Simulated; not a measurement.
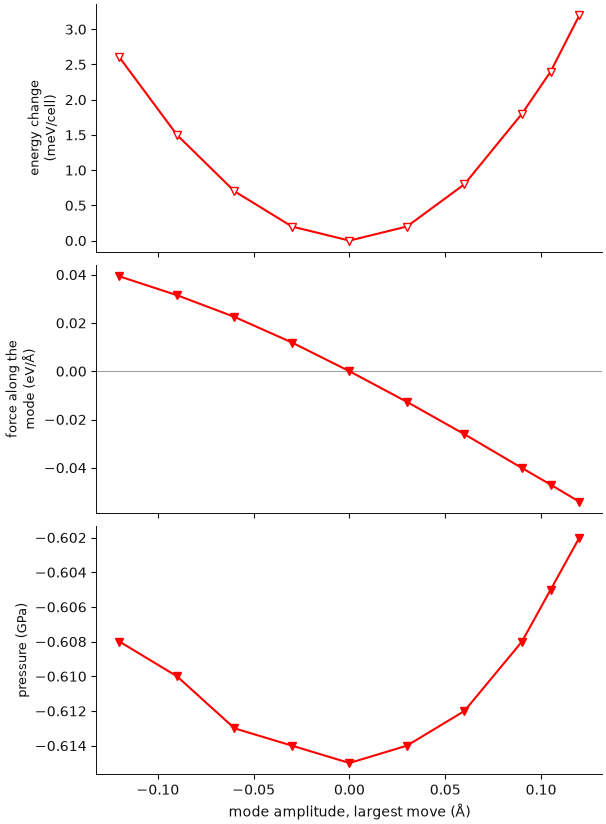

Computed with an electronic-structure code: a normal mode of the cell frozen into a crystal at growing amplitude, by plane-wave density functional theory with PAW datasets, free energies less that of the undisturbed cell, pressure positive in compression; scalar-relativistic. Level: r2SCAN, no spin polarisation.

- wave cutoff: 500 eV
- k mesh: 12×12×4
- occupations: Gaussian
- smearing width: 0.05 eV
- k shift: (0, 0, 0) (mesh steps)
- start: as given

Starting cell:
```xyz
4
Lattice="2.5040 0.0000 0.0000 -1.2520 2.1685 0.0000 0.0000 0.0000 6.6612" Properties=species:S:1:pos:R:3 pbc="T T T"
B     0.0000    1.4457    1.6653
B     1.2520    0.7228    4.9959
N     0.0000    1.4457    4.9959
N     1.2520    0.7228    1.6653
```

Displacement pattern for amplitude 1 (x, y, z for each atom, in the order of the cell):
| atom | x | y | z |
| --- | --- | --- | --- |
| B1 | 0.71 | 0.71 | 0.00 |
| B2 | −0.71 | −0.71 | 0.00 |
| N3 | −0.71 | −0.71 | 0.00 |
| N4 | 0.71 | 0.71 | 0.00 |

Energy change, force along the mode and pressure against mode amplitude for BN, space group P6_3/mmc (No. 194).

The energy change is 2.6 meV/cell at mode amplitude −0.120 Å and 3.2 meV/cell at 0.120 Å; the lowest computed point is at mode amplitude 0.000 Å (0.0 meV/cell), in a single well. The force along the mode falls from 0.0393 eV/Å at mode amplitude −0.120 Å to −0.0541 eV/Å at 0.120 Å, and changes sign near 0.000 Å. The pressure goes from −0.608 GPa at mode amplitude −0.120 Å to −0.602 GPa at 0.120 Å, not monotonically, with a low of −0.615 GPa at 0.000 Å. The harmonic force constant k (E = k x²/2 near the start) is 0.412 eV/Å². The phonon wavenumber is 47.7 cm⁻¹.

Caveats: reference crystal is not relaxed.

Time and hardware: 10 of the runs behind this (r2SCAN single point; inputs of 4 atoms) took 3.8 to 8.9 s of wall time each (median 4.7 s), on 1 to 2 threads of Intel Xeon at 2.5 GHz (Skylake/Cascade Lake) or virtual AMD Turin (Zen 5). Launch command of the longest: `dft run input.yaml --threads 1 --pin off --max-ram 2560MiB --backend cpu --events-out ev --progress --plain --runs-dir out`. The hosts were shared, so the times are rough. The program was a development build.
